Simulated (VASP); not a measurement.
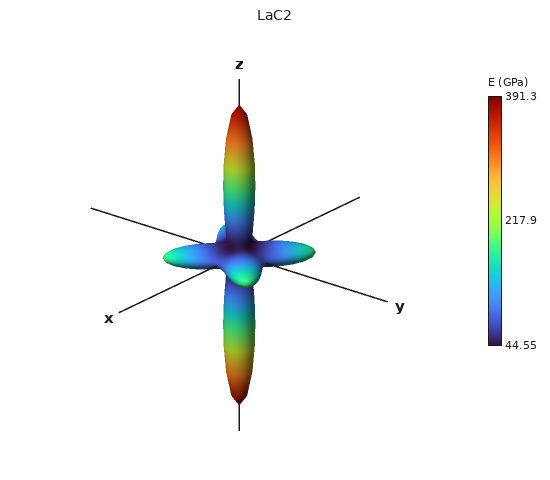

The plot gives the computed Young's modulus as a surface whose radius and colour give its value in each direction for LaC₂, space group I4/mmm (No. 139).

The given structure:
```
CELL_PARAMETERS angstrom
-1.92964 1.92964 3.24785
1.92964 -1.92964 3.24785
1.92964 1.92964 -3.24785
ATOMIC_POSITIONS crystal
La 0.00000 0.00000 0.00000
C 0.40096 0.40096 0.00000
C 0.59904 0.59904 0.00000
```

Method: plane-wave DFT, no spin polarisation; elastic constants in Voigt order on the axes of the given cell (VASP 6.6.1). Level: LDA.

k mesh 16×16×16; occupations Gaussian; smearing width 0.1 eV; potentials VASP PAW LDA potentials, recommended; wave cutoff 520 eV.

**How anisotropic is Young's modulus?**

Over all directions E runs from 45 to 391 GPa, a ratio of 8.8, a strong anisotropy.

**What is E along the Cartesian axes and along their diagonal?**

E is 83 GPa along x, 83 GPa along y and 391 GPa along z, and 53 GPa along the body diagonal x + y + z.

Time and hardware: the LDA single point behind this (3 atoms in its input) took 13 min of wall time on 4 MPI ranks of Intel Xeon 6975P-C (Granite Rapids). Command: `mpirun -np 4 vasp_std > vasp.out`. The host was shared with other jobs.
